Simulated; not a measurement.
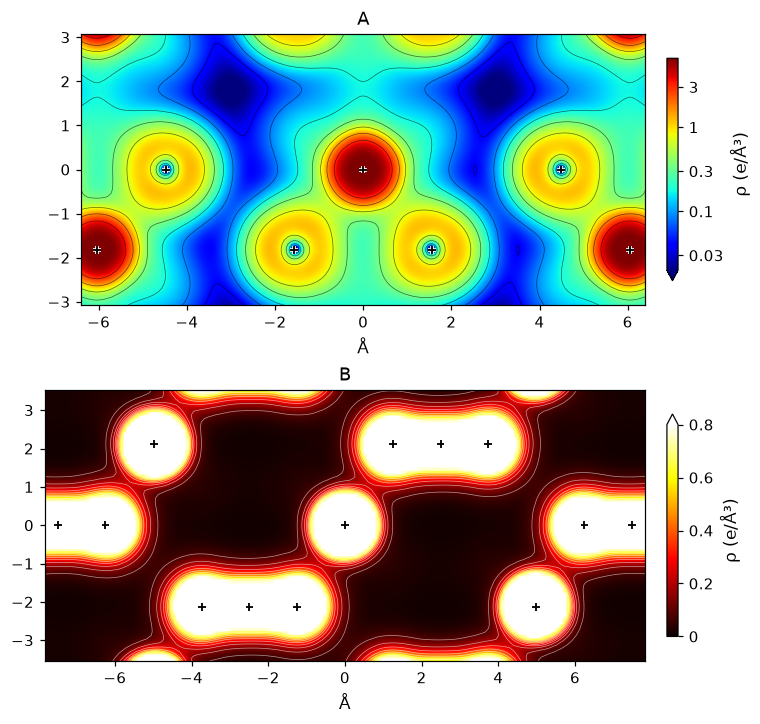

The valence pseudo-density of 2 systems, each on a plane through atoms (crosses mark nuclei in the plane).

Level of theory: DFT PBE+D3(BJ), scalar-relativistic, plane waves, PAW.

System 1: MoS2, the (110) plane of the conventional cell. Space group P6₃/mmc; a cell that goes back to a database of computed crystals (as listed there, or changed since), not necessarily the ambient phase; computed without spin polarisation.

```xyz
6
Lattice="3.1493 0.0000 0.0000 -1.5747 2.7274 0.0000 0.0000 0.0000 12.0936" Properties=species:S:1:pos:R:3 pbc="T T T"
Mo    1.5747    0.9091    3.0211
Mo    0.0000    1.8183    9.0725
S     0.0000    1.8183    4.5871
S     1.5747    0.9091   10.6384
S     0.0000    1.8183    1.4552
S     1.5747    0.9091    7.5065
```

System 2: CaCN2, the (110) plane of the conventional cell. Space group R-3m.

```xyz
12
Lattice="3.6808 0.0000 0.0000 -1.8404 3.1876 0.0000 0.0000 0.0000 14.9589" Properties=species:S:1:pos:R:3 pbc="T T T"
Ca    0.0000    0.0000    0.0000
Ca    1.8404    1.0625    4.9863
Ca    0.0000    2.1251    9.9727
C     0.0000    2.1251    2.4932
C     0.0000    0.0000    7.4795
C     1.8404    1.0625   12.4657
N     0.0000    2.1251    3.7284
N     0.0000    0.0000    8.7148
N     1.8404    1.0625   13.7010
N     0.0000    2.1251    1.2579
N     0.0000    0.0000    6.2442
N     1.8404    1.0625   11.2306
```

Match each panel to its system.

Panel A is system 1, MoS2: the plane holds Mo and S. Mo–S (2.40 Å): the density is about 0.61 e/Å³ at the midpoint. Panel B is system 2, CaCN2: the plane holds Ca, C and N. C–N (1.24 Å): the density is about 3 e/Å³ at the midpoint.

Wall-clock times: PBE+D3(BJ) single point (4 atoms), 47 s on one thread of Arm Neoverse V2; PBE+D3(BJ) cell relaxation (6 atoms), 3.8 min on one thread of AMD EPYC 9R45 (Zen 5). Launch command: `dft run input.yaml --threads 1 --pin off --max-ram 2560MiB --backend cpu --events-out ev --progress --plain --runs-dir out`. This isn't a like-for-like benchmark. The hosts were shared, so the times are rough. The program was a development build.
